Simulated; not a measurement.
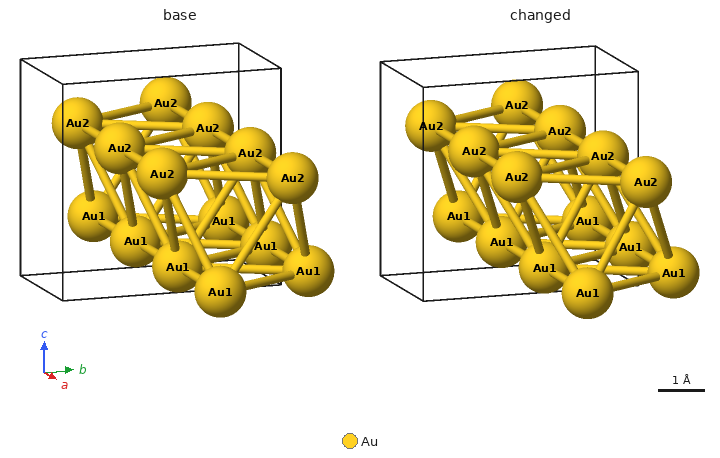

Left: a symmetric starting cell of Au. Right: the same structure after one change, at the same scale. The picture is a ball-and-stick view of the conventional cell (2 times the calculation's cell), repeated 3 × 1 × 1 with one cell outlined, seen slightly off an axis. Lengths and directions refer to the drawn axes.

The calculation used an electronic-structure code, DFT PBE, scalar-relativistic, plane waves, PAW. (plane-wave cutoff 420 eV; k-point mesh 16 × 16 × 10; occupations gaussian; smearing width 0.1 eV; no spin polarisation)

### What distinguishes the right structure from the left one?

The cell is strained by +1.6 % along a, −1.2 % along c, −1.6 % along b (volume −1.2 %) and atoms are displaced by 0.15 Å relative to the cell: Au1 0.15 Å along +b. No relaxation follows. The starting cell wasn't computed here and needn't be at equilibrium, so the pressure needn't be due to the change alone.

### And its effect?

The pressure is 5.8 GPa (not all of it need come from the change, since the unchanged cell can be under pressure at this level too). The principal stresses (compression positive) are 7.6 GPa along c, 5.9 GPa along b, 4.1 GPa along a. The largest forces, 0.31 eV/Å, act on Au1 and Au2; on Au1 it points along −b. The forces point straight back along the displacements (cosine −1.00). Near-neighbour distances before and after: Au–Au 2.974 → 2.777 Å, Au–Au 2.954 → 3.035 Å, Au–Au 2.823 → 2.868 Å, Au–Au 2.920 → 2.896 Å. The space group stays Cmcm (No. 63).

Timing: the PBE single point behind this (2 atoms in its input) needed 14 s (wall time) on one thread (processor not recorded). The program was a development build.
